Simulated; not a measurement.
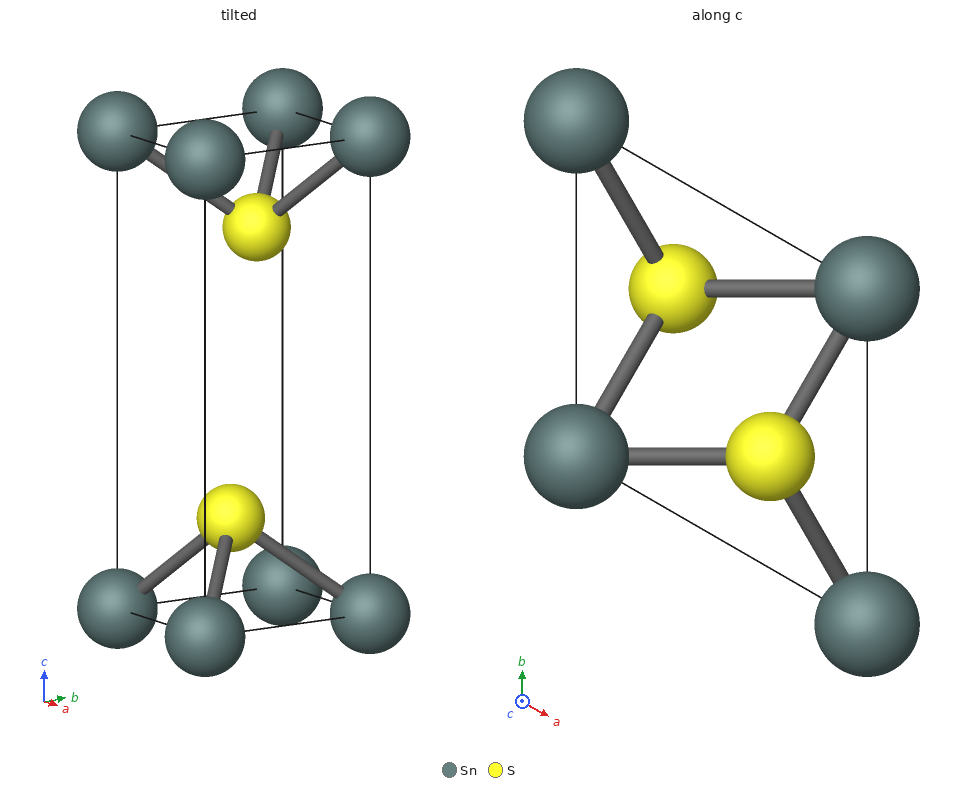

Shown here is a ball-and-stick view of the crystal, taken slightly off an axis and along the c axis. One conventional unit cell is outlined, and atoms on its boundary appear in each equivalent place. Cell: a = 3.70 Å, b = 3.70 Å, c = 6.93 Å, α = 90.00°, β = 90.00°, γ = 120.00°.

Provenance: a measured structure from the Crystallography Open Database. Earlier steps of the study may have refined or changed the cell and positions. It was the input of a calculation with the program.

Describe the arrangement of the atoms.

Answer. The solid is SnS2. It belongs to space group P-3m1 (No. 164) and has a primitive hexagonal lattice. The prototype is cadmium iodide (CdI₂, 1T) type. The cell has 3 atoms, namely 1 Sn, 2 S. Sn bonds to six S in an octahedral arrangement at about 2.6 Å. S is linked to three Sn in a trigonal pyramidal arrangement at about 2.6 Å. The contacts within bonding distance build SnS2 layers parallel to (001).

The calculation used DFT PBE, scalar-relativistic, plane waves, PAW, with an energy cutoff of 420 eV, a 12×12×4 sampling of the Brillouin zone, Gaussian smearing of 0.02 eV, no spin polarisation.

Classify it as metallic or gapped, with the value.

Answer. A semiconductor at this level, with a gap of 1.54 eV, indirect.

What net charge does each kind of atom have (Bader)?

Answer. Sn +1.55 e; S -0.77 e.

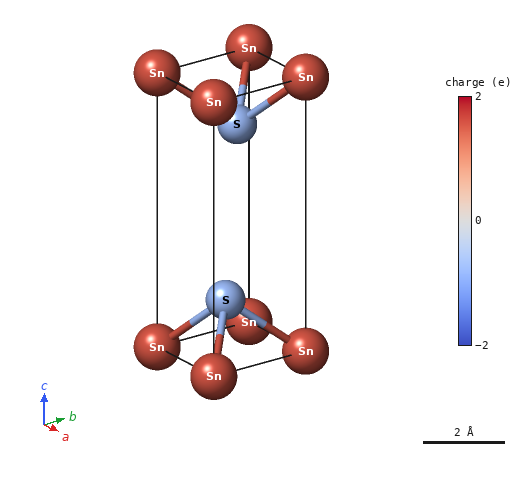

The atoms coloured by those charges. The run's cell of 3 atoms is drawn.

Do the forces and the stress vanish for this geometry?

Answer. Yes. All forces vanish to within 0.01 eV/Å. The pressure is 0.0 GPa, close to zero.

Run time: the PBE single point behind this (3 atoms in its input) took 47 s of wall time on one thread of Intel Xeon at 2.7 GHz, with a peak memory of 0.47 GiB. Launch command: `dft run input.yaml --threads 1 --pin off --max-ram 2560MiB --backend cpu --events-out ev --progress --plain --runs-dir out`. The host was shared with other jobs. The program was a development build.
